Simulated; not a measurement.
## TiAl3: one change and its effect

System: TiAl3 (I4/mmm, 4 atoms in the cell).
Method of run A: Kohn-Sham DFT of a periodic cell, PBEsol, built-in PAW, no spin polarisation.

The structure derives from a Materials Project entry. Text and figures count atoms from 1; the logs count them from 0 in places.

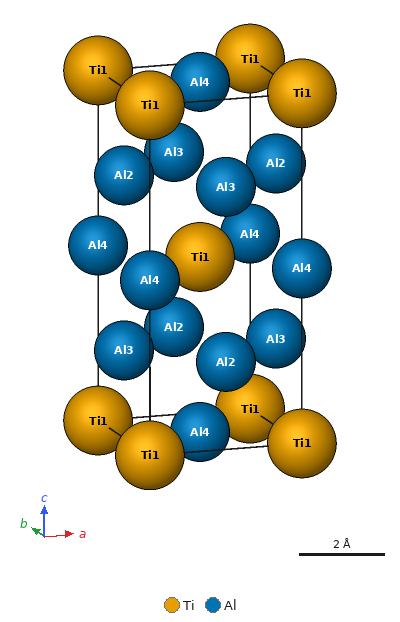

The structure as given in the input (spheres-only view of the cell 2 times as large as that of the calculation, set on its symmetry axes, seen slightly off an axis; atoms are numbered from 1 in the order of the input). An atom can appear more than once, as a periodic image.

**Input file, run A**
```yaml
crystal:
  lattice:
    - [-1.9111067713, 1.9111067713, 4.2806687947]
    - [1.9111067713, -1.9111067713, 4.2806687947]
    - [1.9111067713, 1.9111067713, -4.2806687947]
  atoms:
    - { symbol: Ti, position: [0.0, 0.0, 0.0] }
    - { symbol: Al, position: [0.25, 0.75, 0.5] }
    - { symbol: Al, position: [0.75, 0.25, 0.5] }
    - { symbol: Al, position: [0.5, 0.5, 0.0] }
hamiltonian:
  xc: pbesol
  pseudopotentials: { kind: paw }
kpoints:
  mp_grid: { grid: [10, 10, 10] }
scf:
  occupations: { method: fermi_dirac, width: 0.05 }
output:
  forces: true
  stress: true
  eigenvalues: true
relax:
  f_tol: 0.01
  max_steps: 40
  cell: { stress_tol: 0.05 }
```

Command:
```bash
dft run input.yaml --threads 2 --pin off --max-ram 5632MiB --backend cpu --events-out ev --progress --plain --runs-dir out
```

Hardware: 2 threads of AMD EPYC 7571, 64 GiB of memory available, shared host.

**Output, shortened to warnings, some set-up lines, iterations and results (run A)**
```
Basis set: ecut = 420 eV, 1203 PW (Γ), exchange–correlation on 72×72×72 points (8 copies of the dense FFT grid, shifted against one another)
Symmetry: 16 space group operations
k-points: 102 of 1000
Initial density: superposition of atomic densities (neutral atoms: chi_scale 0, normalization atom), corrected by the library's trained network
[...]
SCF iter   1: F=—  HF=-4049.169317 eV  |F-HF|=—  |Δ(HF+E_count)|=         —  Δρ=5.21e-3  dr2=1.90e-2  ethr=1.77e-3  ⟨swp⟩=5.7  Hψ=8994  notcnv=0
SCF iter   2: F=—  HF=-4049.166171 eV  |F-HF|=—  |Δ(HF+E_count)|=   3.15e-3  Δρ=2.03e-3  dr2=2.78e-3  ethr=9.02e-5  ⟨swp⟩=2.0  Hψ=2761  notcnv=0
SCF iter   3: F=—  HF=-4049.165693 eV  |F-HF|=—  |Δ(HF+E_count)|=   4.78e-4  Δρ=4.46e-4  dr2=1.60e-4  ethr=1.32e-5  ⟨swp⟩=2.1  Hψ=1904  notcnv=0
SCF iter   4: F=—  HF=-4049.165655 eV  |F-HF|=—  |Δ(HF+E_count)|=   3.78e-5  Δρ=5.07e-5  dr2=2.13e-6  ethr=7.62e-7  ⟨swp⟩=2.4  Hψ=2101  notcnv=0
SCF iter   5: F=—  HF=-4049.165664 eV  |F-HF|=—  |Δ(HF+E_count)|=   9.26e-6  Δρ=1.18e-5  dr2=7.40e-8  ethr=1.01e-8  ⟨swp⟩=2.4  Hψ=2165  notcnv=0
[... 23 lines ...]
SCF iter   5: F=-4049.166084 eV  HF=-4049.166084 eV  |F-HF|=9.09e-13  |Δ(HF+E_count)|=  4.55e-13  Δρ=9.43e-9  dr2=7.70e-14  ethr=1.00e-12  ⟨swp⟩=1.0  Hψ=1530  notcnv=0
SCF iter   6: F=-4049.166084 eV  HF=-4049.166084 eV  |F-HF|=1.36e-12  |Δ(HF+E_count)|=  1.36e-12  Δρ=2.07e-9  dr2=3.00e-15  ethr=1.00e-12  ⟨swp⟩=1.0  Hψ=1530  notcnv=0
SCF iter   7: F=-4049.166084 eV  HF=-4049.166084 eV  |F-HF|=4.55e-13  |Δ(HF+E_count)|=  1.36e-12  Δρ=7.64e-10  dr2=3.93e-16  ethr=1.00e-12  ⟨swp⟩=1.0  Hψ=3468  notcnv=0
SCF 4 converged in 7 iterations: F = -4049.166084 eV  dr2 = 3.93e-16
relax step   4: F+E_penalty+E_count = -4049.16608362 eV  Δ(F+E_penalty+E_count) = +8.343e-5 eV  max|allowed force component| = 6.939e-18 eV/Å  Δτ_max = 0.0000 Å  P = -0.004 …
basis re-selected at this cell: Δ(F+E_penalty+E_count) = +8.343e-5 eV, ΔP = -0.003 GPa vs the last step (what re-selecting the basis moved, of the pressure what is left beyond the Pulay correction that the steps carried, after the strain that the cell walked since its last selection, with what the …
SCF converged after 7 iterations
Free energy (F): -4049.166084 eV
Harris-Foulkes:  -4049.166084 eV  (|F-HF|=4.55e-13)
Internal energy: -4049.152693 eV  (E = F + TS)
E sigma→0 (E₀):  -4049.159388 eV
Entropy (-TS):   -0.013391 eV (-3.348 meV/atom)
Fermi energy:    9.668727 eV
--- Per-component energies (eV) ---
  E_band       = -149.314843
  E_kinetic    = 344.639064
  E_local      = -1186.624398  (includes V_loc(G=0)·N_el)
  E_nonlocal   = 41.849918
  E_hartree    = 522.395786
  E_xc         = -216.681952
  E_vxc        = -211.270183  (∫ρ·V_xc dr)
  E_paw        = -2387.818747  (= ΣΔE_a)
  E_vpaw       = -182.700920  (= ΣTr[D̂ρ^β])
  E_aug_tail   = 0.000104  (compensation charges beyond the density's cutoff)
  E_ewald      = -1167.109269
  E_core_change = 0.196801  (= ΣΔE_core)
  E_smearing   = -0.013391  (= −TS)
  E_closure    = -0.000000  (closes the sum)
  Σ components = -4049.166084   (vs F -4049.166084, Δ=0.00e0)
--- Forces (eV/Å), atoms counted from 1 ---
  atom   1  Ti    -0.00000000    -0.00000000     0.00000000
  atom   2  Al    -0.00000000    -0.00000000    -0.00000000
  atom   3  Al     0.00000000     0.00000000     0.00000000
  atom   4  Al     0.00000000    -0.00000000     0.00000000
  max |Σ_I F_I| component: 1.73e-18 eV/Å
--- Stress (GPa, compression-positive) ---
       -0.004167       0.000000       0.000000
        0.000000      -0.004167      -0.000000
        0.000000      -0.000000      -0.004464
  P = ⅓ Tr σ = -0.0043 GPa (-0.043 kbar)
--- Relaxed structure (3 steps of the walk, 3 accepted, 1 SCFs on fresh bases) ---
  F+E_penalty+E_count = -4049.16608362 eV   max|allowed force component| = 6.939e-18 eV/Å   (the final SCF, on the basis selected at the relaxed cell)
  cell:  # Å, volume = 62.2651 Å³
    - [-1.9085787147187427, 1.9085787147187427, 4.273314677607328]
    - [1.9085787147187427, -1.9085787147187427, 4.273314677607328]
    - [1.9085787147187427, 1.9085787147187427, -4.273314677607328]
  atoms:
[...]
```

The input of run B differs as follows (lines with − go, lines with + come):
```diff
-  xc: pbesol
+  xc: blyp
```

How does run B compare with run A?

The total energies belong to different methods, so their difference says nothing on which is more stable or more accurate. The volume per atom goes from 15.57 to 16.44 Å³. The functional changes from PBEsol to BLYP. The SCF takes 43 iterations over all geometry steps against 25. On the same kind of shared host run B took about 1.8 times as long.

**Output, shortened to warnings, some set-up lines, iterations and results (run B)**
```
Basis set: ecut = 420 eV, 1203 PW (Γ), exchange–correlation on 72×72×72 points (8 copies of the dense FFT grid, shifted against one another)
Symmetry: 16 space group operations
k-points: 102 of 1000
Initial density: superposition of atomic densities (neutral atoms: chi_scale 0, normalization atom), corrected by the library's trained network
[...]
SCF iter   1: F=—  HF=-4128.909990 eV  |F-HF|=—  |Δ(HF+E_count)|=         —  Δρ=8.40e-3  dr2=5.72e-2  ethr=1.77e-3  ⟨swp⟩=5.6  Hψ=8929  notcnv=0
SCF iter   2: F=—  HF=-4128.902982 eV  |F-HF|=—  |Δ(HF+E_count)|=   7.01e-3  Δρ=3.74e-3  dr2=1.04e-2  ethr=2.72e-4  ⟨swp⟩=2.0  Hψ=2765  notcnv=0
SCF iter   3: F=—  HF=-4128.902099 eV  |F-HF|=—  |Δ(HF+E_count)|=   8.83e-4  Δρ=1.10e-3  dr2=8.23e-4  ethr=4.95e-5  ⟨swp⟩=2.2  Hψ=2180  notcnv=0
SCF iter   4: F=—  HF=-4128.902081 eV  |F-HF|=—  |Δ(HF+E_count)|=   1.76e-5  Δρ=2.08e-4  dr2=4.04e-5  ethr=3.92e-6  ⟨swp⟩=2.8  Hψ=2288  notcnv=0
SCF iter   5: F=—  HF=-4128.902078 eV  |F-HF|=—  |Δ(HF+E_count)|=   3.39e-6  Δρ=2.58e-5  dr2=3.59e-7  ethr=1.92e-7  ⟨swp⟩=2.1  Hψ=1875  notcnv=0
[... 47 lines ...]
SCF iter   5: F=-4128.951450 eV  HF=-4128.951450 eV  |F-HF|=9.09e-13  |Δ(HF+E_count)|=  9.09e-13  Δρ=2.98e-9  dr2=3.71e-15  ethr=1.00e-12  ⟨swp⟩=1.0  Hψ=1530  notcnv=0
SCF iter   6: F=-4128.951450 eV  HF=-4128.951450 eV  |F-HF|=9.09e-13  |Δ(HF+E_count)|=  1.82e-12  Δρ=7.96e-10  dr2=4.10e-16  ethr=1.00e-12  ⟨swp⟩=1.0  Hψ=1530  notcnv=0
SCF iter   7: F=-4128.951450 eV  HF=-4128.951450 eV  |F-HF|=1.82e-12  |Δ(HF+E_count)|=  9.09e-13  Δρ=1.96e-10  dr2=1.90e-17  ethr=1.00e-12  ⟨swp⟩=1.0  Hψ=3468  notcnv=0
SCF 7 converged in 7 iterations: F = -4128.951450 eV  dr2 = 1.90e-17
relax step   7: F+E_penalty+E_count = -4128.95144972 eV  Δ(F+E_penalty+E_count) = -1.356e-5 eV  max|allowed force component| = 1.908e-17 eV/Å  Δτ_max = 0.0000 Å  P = +0.002 …
basis re-selected at this cell: Δ(F+E_penalty+E_count) = -1.356e-5 eV, ΔP = +0.000 GPa vs the last step (what re-selecting the basis moved, of the pressure what is left beyond the Pulay correction that the steps carried, after the strain that the cell walked since its last selection, with what the …
SCF converged after 7 iterations
Free energy (F): -4128.951450 eV
Harris-Foulkes:  -4128.951450 eV  (|F-HF|=1.82e-12)
Internal energy: -4128.936564 eV  (E = F + TS)
E sigma→0 (E₀):  -4128.944007 eV
Entropy (-TS):   -0.014886 eV (-3.721 meV/atom)
Fermi energy:    9.571122 eV
--- Per-component energies (eV) ---
  E_band       = -151.865565
  E_kinetic    = 341.502454
  E_local      = -1216.593812  (includes V_loc(G=0)·N_el)
  E_nonlocal   = 42.278920
  E_hartree    = 533.192201
  E_xc         = -211.084782
  E_vxc        = -202.065422  (∫ρ·V_xc dr)
  E_paw        = -2472.423759  (= ΣΔE_a)
  E_vpaw       = -183.372218  (= ΣTr[D̂ρ^β])
  E_aug_tail   = 0.000112  (compensation charges beyond the density's cutoff)
  E_ewald      = -1145.861033
  E_core_change = 0.053136  (= ΣΔE_core)
  E_smearing   = -0.014886  (= −TS)
  E_closure    = -0.000000  (closes the sum)
  Σ components = -4128.951450   (vs F -4128.951450, Δ=0.00e0)
--- Forces (eV/Å), atoms counted from 1 ---
  atom   1  Ti     0.00000000     0.00000000    -0.00000000
  atom   2  Al    -0.00000000     0.00000000    -0.00000000
  atom   3  Al     0.00000000     0.00000000     0.00000000
  atom   4  Al    -0.00000000     0.00000000     0.00000000
  max |Σ_I F_I| component: 6.94e-18 eV/Å
--- Stress (GPa, compression-positive) ---
        0.002338       0.000000       0.000000
        0.000000       0.002338      -0.000000
        0.000000      -0.000000       0.001505
  P = ⅓ Tr σ = 0.0021 GPa (0.021 kbar)
--- Relaxed structure (5 steps of the walk, 5 accepted, 2 SCFs on fresh bases) ---
  F+E_penalty+E_count = -4128.95144972 eV   max|allowed force component| = 1.908e-17 eV/Å   (the final SCF, on the basis selected at the relaxed cell)
  cell:  # Å, volume = 65.7433 Å³
    - [-1.9398821577314036, 1.9398821577314036, 4.367578656564572]
    - [1.9398821577314036, -1.9398821577314036, 4.367578656564572]
    - [1.9398821577314036, 1.9398821577314036, -4.367578656564572]
  atoms:
[...]
```

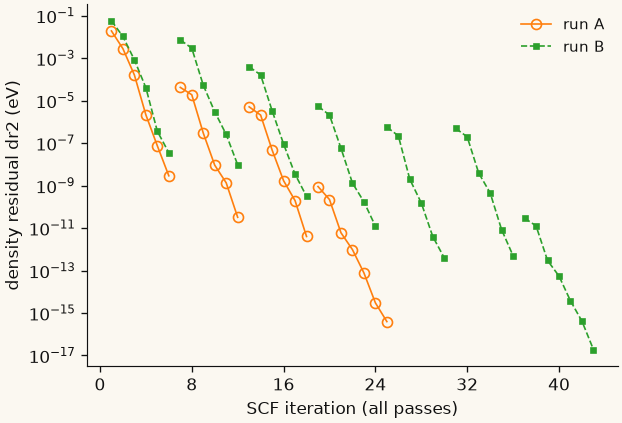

Convergence of the two runs: density residual dr2 against the SCF iteration. A break in a curve parts two SCF passes. Run A takes 25 iterations in all, and run B takes 43.

**The two runs side by side**

| quantity | run A | run B |
| --- | --- | --- |
| outcome | converged | converged |
| free energy per atom (eV) | −1012.2915 | −1032.2379 |
| energy per atom, smearing taken to zero (eV) | −1012.2898 | −1032.2360 |
| gap on the mesh (eV) | 0.00 | 0.00 |
| pressure (GPa) | 0.00 | 0.00 |
| volume per atom (Å³) | 15.57 | 16.44 |
| largest force (eV/Å) | 0.000 | 0.000 |
| SCF iterations | 25 | 43 |
| irreducible k-points | 102 | 102 |
| wall time (shared host) | 30 s | 53 s |

For run B: Points of doubt noted for this run: forces on files of another functional.
